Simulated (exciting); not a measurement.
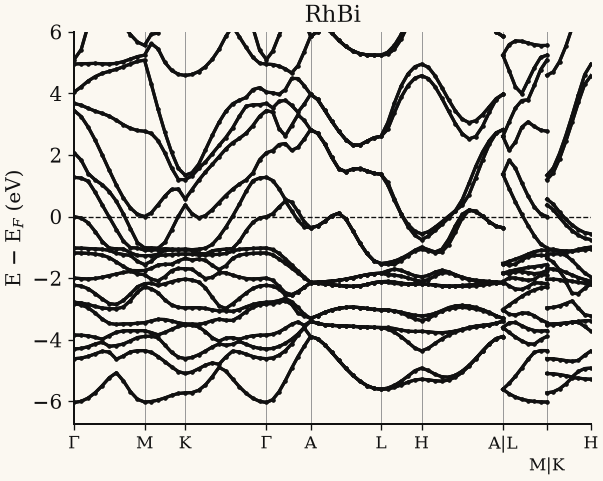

Band structure. Energies are counted from the Fermi level.

Q: What lattice type does the k path imply?

A: A hexagonal (primitive) lattice: the path Γ–M–K–Γ–A–L–H–A|L–M|K–H runs through the special points of its Brillouin zone.

System: NiAs-type RhBi, space group P6_3/mmc, 4 atoms in the cell.

Space group P6_3/mmc (No. 194). a = 4.094 Å, b = 4.094 Å, c = 5.663 Å, α = 90.00°, β = 90.00°, γ = 120.00°
```json
{"atom": "Bi", "site": "2c", "symmetry": "-6m2", "x": "0.6667", "y": "0.3333", "z": "0.7500"}
{"atom": "Rh", "site": "2a", "symmetry": "-3m.", "x": "0.0000", "y": "0.0000", "z": "0.5000"}
```

Method: mPWPW91, all-electron LAPW+lo, shipped species files, valence relativity iora*, spin-orbit coupling, no magnetisation, 4×4×3 k mesh, Methfessel-Paxton smearing of 0.14 eV (exciting sodium).

Q: Is there a gap at the Fermi level?

A: A metal: bands cross the Fermi level along this path.

The k mesh is coarse (spacing up to 0.44 Å⁻¹), so the values aren't converged. Bands are joined in order of energy, so crossings between the computed points show as kinks or gaps.

Cost: the mPWPW91 band structure with spin-orbit coupling behind this (4 atoms in its input) needed 7.6 min of wall time on one thread of Arm Neoverse V2. The host was shared with other jobs, which can slow a run.
